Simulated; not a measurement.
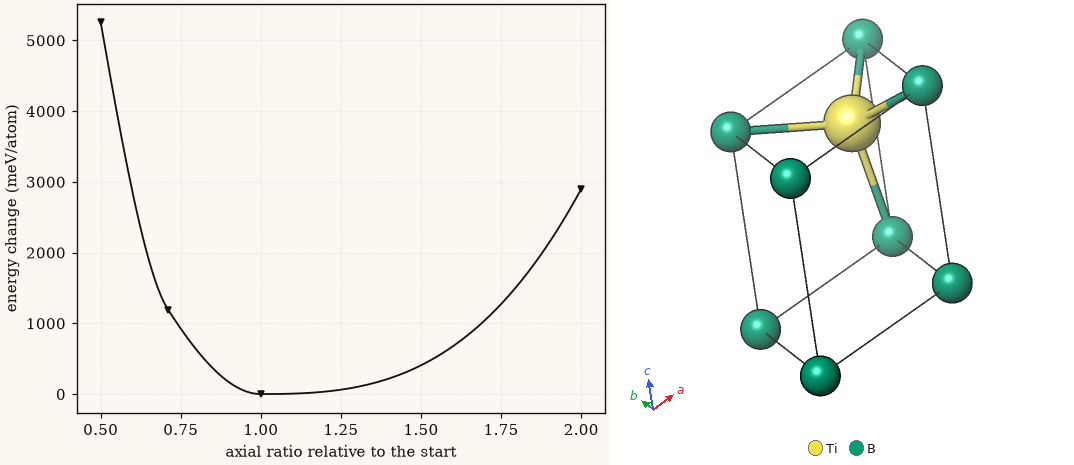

Caption: Energy change against relative axial ratio for TiB, space group F-43m (No. 216). The cell is drawn beside the plot.

The energy change is 5255 meV/atom at relative axial ratio 0.50 and 2900 meV/atom at 2.00; the lowest computed point is at relative axial ratio 1.00 (0 meV/atom), and no other minimum shows.

Method: deformation of a crystal at fixed volume, lengths along the axis scaled against those across it, fractional coordinates fixed, by plane-wave density functional theory with PAW datasets, free energies less that of the undisturbed cell; scalar-relativistic. Level: r2SCAN, no spin polarisation.

- wave cutoff: 500 eV
- k mesh: 22×22×22
- occupations: Gaussian
- smearing width: 0.15 eV
- k shift: (0, 0, 0) (mesh steps)
- start: as given
- path: trigonal
- axis direction: (0.5774, 0.5774, 0.5774) (Cartesian unit vector)

Structure:
```yaml
crystal:
  lattice:
    - [0.00000, 2.10100, 2.10100]
    - [2.10100, 0.00000, 2.10100]
    - [2.10100, 2.10100, 0.00000]
  atoms:
    - { symbol: Ti, position: [0.75000, 0.75000, 0.75000] }
    - { symbol: B, position: [0.00000, 0.00000, 0.00000] }
```

Limits of the calculation: atoms far too close at some points of the scan; reference crystal is not relaxed.

Time and hardware: 4 of the runs behind this (r2SCAN single point; inputs of 2 atoms) took 18 to 78 s of wall time each, on one thread of Arm Neoverse V1. Launch command: `dft run input.yaml --threads 1 --pin off --max-ram 2560MiB --backend cpu --events-out ev --progress --plain --runs-dir out`. The hosts were shared with other jobs. The program was a development build.
